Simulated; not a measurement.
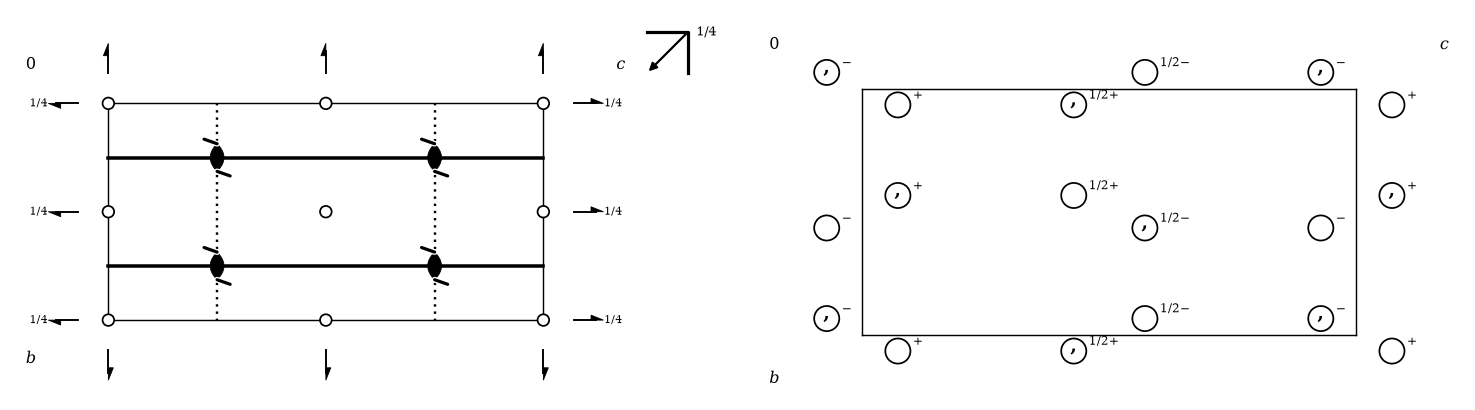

Symmetry elements (left) and general positions (right) of a space group, projected down a, computed from the operations of a computed or model structure of composition ThS2.

Symbols follow the International Tables: origin at the upper left, the third axis towards the viewer; heavy, dashed, dotted, dash-dotted and dash-dot-dot lines are mirror, in-plane glide, out-of-plane glide, diagonal (n; with arrows d) and double (e) glide planes seen edge on; arrows at the rim are 2 (full head) and 2₁ (half head) axes in the plane; the corner sign is a plane parallel to the page; fractions are heights. Handed screw axes carry their printed symbol instead of tails.

A circle is a general position, a comma marks the mirror image, + and − with a fraction give the height (along the projection axis: ½+ is ½ plus the coordinate, − is its negative), and a split circle stands for two positions above each other.

Identify the space group.

Answer. No. 62, Pnma; primitive orthorhombic, point group mmm, 8 general positions a cell.

List the elements shown.

Answer. 2₁ axes along a at (1/4, 1/4), (1/4, 3/4), (3/4, 1/4), (3/4, 3/4); inversion centres at (0, 0), (0, 1/2), (1/2, 0), (1/2, 1/2); mirror planes normal to b, at y = 1/4, 3/4; a glide planes normal to c, at z = 1/4, 3/4; an n glide plane normal to a at height 1/4; 2₁ axes along b at height 0; 2₁ axes along c at height 1/4. Heights repeat every half period; positions are (b, c) fractions, modulo 1.

Write the general positions (in any order).

Answer. x, y, z; −x, −y, −z; −x+1/2, −y, z+1/2; x+1/2, y, −z+1/2; x+1/2, −y+1/2, −z+1/2; −x+1/2, y+1/2, z+1/2; −x, y+1/2, −z; x, −y+1/2, z

Timing: the run behind this (12 atoms in its input) took 5.3 min (wall time) on 2 threads (processor not recorded). Launch command: `dft run input.yaml --threads 2 --pin off --max-ram 2560MiB --backend cpu --events-out ev --progress --plain --runs-dir out`. The program was a development build.
